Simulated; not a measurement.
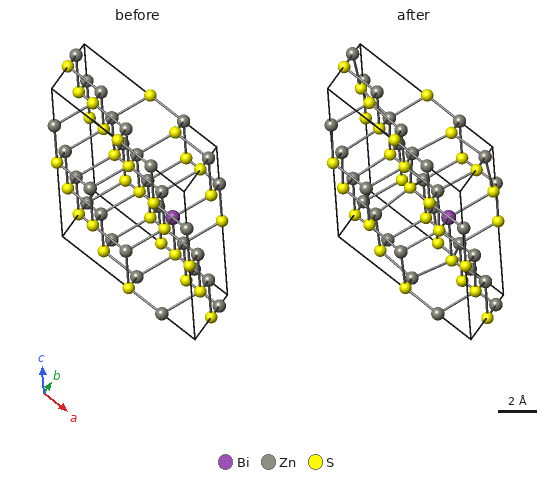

The structure of a defect cell of composition Zn15BiS16 before (left) and after (right) a relaxation, at one scale.

The picture is a ball-and-stick view of the cell of the calculation (origin shifted), seen slightly off an axis.

Theory: DFT PBE, scalar-relativistic, plane waves, PAW.

The input:
```yaml
crystal:
  lattice:
    - [5.4423574058, 5.4423574058, -5.4423574058]
    - [-5.4423574058, -5.4423574058, -5.4423574058]
    - [-5.4423574058, 5.4423574058, 5.4423574058]
  atoms:
    - { symbol: Bi, position: [0.25, 0.5, 0.25], spin: 0.2 }
    - { symbol: Zn, position: [0.5, 0.25, 0.25] }
    - { symbol: Zn, position: [0.75, 0.0, 0.25] }
    - { symbol: Zn, position: [0.75, 0.5, 0.75] }
    - { symbol: Zn, position: [0.0, 0.5, 0.5] }
    - { symbol: Zn, position: [0.25, 0.25, 0.5] }
    - { symbol: Zn, position: [0.5, 0.0, 0.5] }
    - { symbol: Zn, position: [0.75, 0.75, 0.5] }
    - { symbol: Zn, position: [1.0, 0.75, 0.25] }
    - { symbol: Zn, position: [0.5, 0.5, 0.0] }
    - { symbol: Zn, position: [0.75, 0.25, 0.0] }
    - { symbol: Zn, position: [0.0, 0.25, 0.75] }
    - { symbol: Zn, position: [0.25, 1.0, 0.75] }
    - { symbol: Zn, position: [0.5, 0.75, 0.75] }
    - { symbol: Zn, position: [0.0, 0.0, 0.0] }
    - { symbol: Zn, position: [0.25, 0.75, 0.0] }
    - { symbol: S, position: [0.25, 0.5, 0.0], spin: 0.2 }
    - { symbol: S, position: [0.5, 0.25, 0.0] }
    - { symbol: S, position: [0.75, 0.0, 0.0] }
    - { symbol: S, position: [0.75, 0.5, 0.5] }
    - { symbol: S, position: [0.0, 0.5, 0.25], spin: 0.2 }
    - { symbol: S, position: [0.25, 0.25, 0.25], spin: 0.2 }
    - { symbol: S, position: [0.5, 0.0, 0.25] }
    - { symbol: S, position: [0.75, 0.75, 0.25] }
    - { symbol: S, position: [0.0, 0.75, 0.0] }
    - { symbol: S, position: [0.5, 0.5, 0.75] }
    - { symbol: S, position: [0.75, 0.25, 0.75] }
    - { symbol: S, position: [0.0, 0.25, 0.5] }
    - { symbol: S, position: [0.25, 0.0, 0.5] }
    - { symbol: S, position: [0.5, 0.75, 0.5], spin: 0.2 }
    - { symbol: S, position: [0.0, 0.0, 0.75] }
    - { symbol: S, position: [0.25, 0.75, 0.75] }
  host:
    lattice:
      - [0.0, 2.7211787029, 2.7211787029]
      - [2.7211787029, 0.0, 2.7211787029]
      - [2.7211787029, 2.7211787029, 0.0]
    atoms:
      - { symbol: Zn, position: [0.0, 0.0, 0.0] }
      - { symbol: S, position: [0.25, 0.25, 0.25] }
basis:
  ecutwfc: 420
  xc_grid: 2
kpoints:
  mp_grid: { grid: [2, 2, 2], shift: [0.5, 0.5, 0.5] }
hamiltonian:
  xc: pbe
scf:
  occupations: { method: gaussian, width: 0.02 }
  lower_state_search: "off"
output:
  forces: true
  stress: false
  eigenvalues: true
  populations: true
  charged_corrections:
    defect_position: [0.25, 0.5, 0.25]
    epsilon: [[9.3731, 0.0, 0.0], [0.0, 9.3731, 0.0], [0.0, 0.0, 9.3731]]
magnetization:
  spin_polarized: true
relax:
  adjacent_minimum: "off"
  f_tol: 0.03
  max_steps: 40
```

Run as
```bash
dft run input.yaml --threads 8 --pin off --max-ram 16384MiB --backend cpu --events-out ev --progress --plain --runs-dir out
```

Summarise the run.

Answer. After 3 geometry steps the energy has fallen by 3.318 eV per cell of the calculation. Largest force component: 2.9 eV/Å at the start, 0.012 eV/Å at the end. The largest moves, 0.38 Å, are those of S17, S21, S22 and S30. S21 goes along −a. Largest moves by element: S 0.38 Å, Zn 0.08 Å. Bi stays in place. The cell stays as it was. Among the contacts that change: Bi1–S17 2.357 → 2.741 Å, Zn10–S17 2.357 → 2.327 Å, Zn10–S18 2.357 → 2.345 Å. Bond angles that change, for instance: S18–Zn11–S21 109.5° → 100.3°, Bi1–S22–Zn2 109.5° → 101.4°, Zn2–S22–Zn6 109.5° → 116.2°. The run took 46 s on 8 threads of Arm Neoverse V2, on a shared host, peak memory 2.5 GiB.
